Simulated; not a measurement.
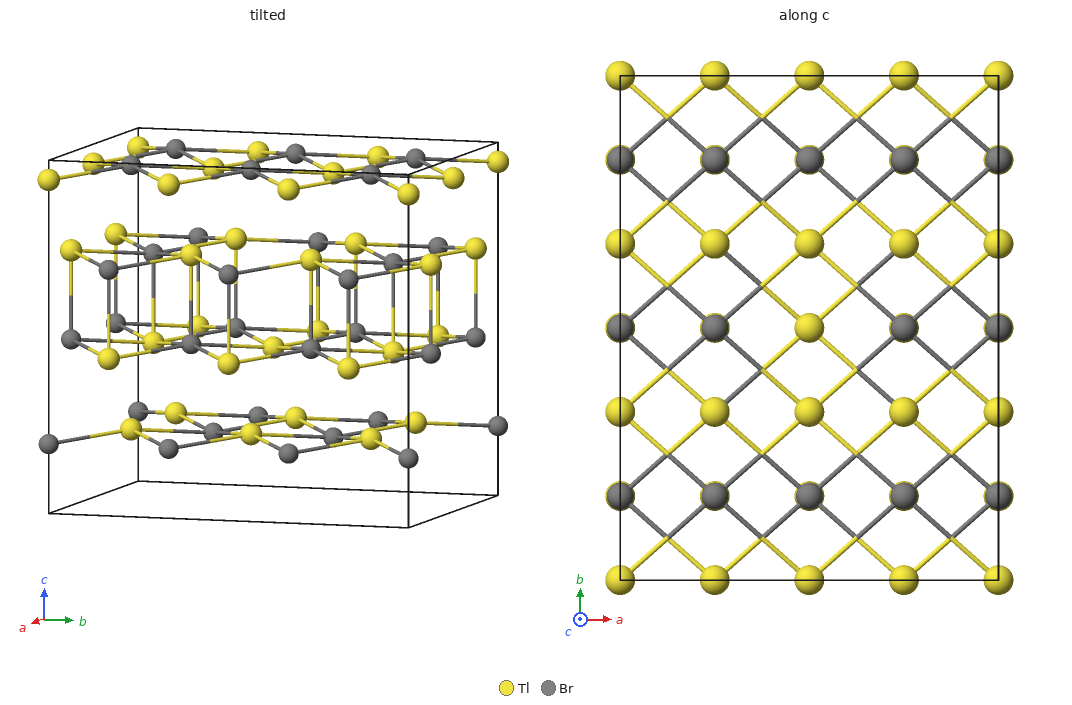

This ball-and-stick model is shown slightly off an axis and along the c axis. The lines enclose the conventional unit cell; boundary atoms appear with their images.

Cell dimensions are a = 9.94 Å, b = 13.26 Å, c = 12.44 Å, α = 90.00°, β = 90.00°, γ = 90.00°.

The composition is Tl₁₂Br₁₁.

Question: Identify the Bravais lattice.

Answer: Base-centred orthorhombic.

Question: To which atoms is each Br bonded?

Answer: Each Br has five Tl in a distorted square pyramidal arrangement at about 3.1 to 3.3 Å.

Question: What is the topology of the bonding, in broad terms?

Answer: The bonds build Tl12Br11 layers parallel to (001).

The structure was taken from a structure listed in the Materials Project, repeated into a supercell with a point defect put in. Earlier steps of the study may have refined or changed the cell and positions. A calculation with the program used it as input.

Run time: the run behind this (23 atoms in its input) took 2.7 min (wall time) on one thread of Arm Neoverse V1. The host was shared with other jobs. The program was a development build.
